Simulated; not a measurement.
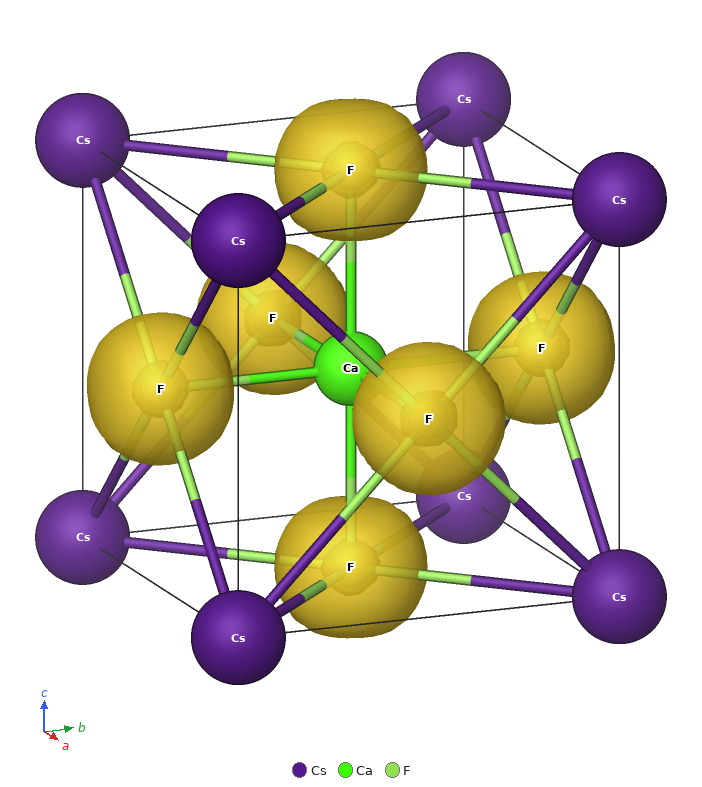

The picture shows: CsCaF3. Isosurface of the electron localisation function at 0.7 (yellow), seen slightly off an axis. Only the valence region is drawn (cores and ρ < 0.01 e/Å³ removed). Sticks mark near contacts.

Space group Pm-3m; a structure from a database of computed crystals, not necessarily the ambient phase; started from the database structure prototype, which need not be the ambient phase; changed on purpose from its base cell (hydrostatic strain +1.6%).

The calculation used DFT, PBE, plane waves, PAW.

In a PAW calculation such maps are meaningful between the atoms, not at the nuclei.

Identify the bonds, lone pairs and shells in this picture.

The ELF exceeds this value in three regions wrapped around F (the valence shell of each), counted in one cell of 5 atoms. Any copies at cell faces, edges or corners count once. Profiles from the grid: Ca–F (2.29 Å): the ELF peaks at about 0.80 in the valence shell of F, 0.6 Å from its nucleus, and drops to about 0.05 between the two atoms (an ionic contact with no shared pair). Cs–F (3.25 Å): the ELF is about 0.10 at the midpoint: an ionic contact with no shared pair.

Timing: the PBE single point behind this (5 atoms in its input) took 1.3 s (wall time) on 4 threads of Arm Neoverse V1, with a peak memory of 0.41 GiB. Launch command: `dft run input.yaml --threads 4 --pin off --max-ram 4608MiB --backend cpu --events-out ev --progress --plain --runs-dir out`. The host was shared, so the time is rough. The program was a development build.
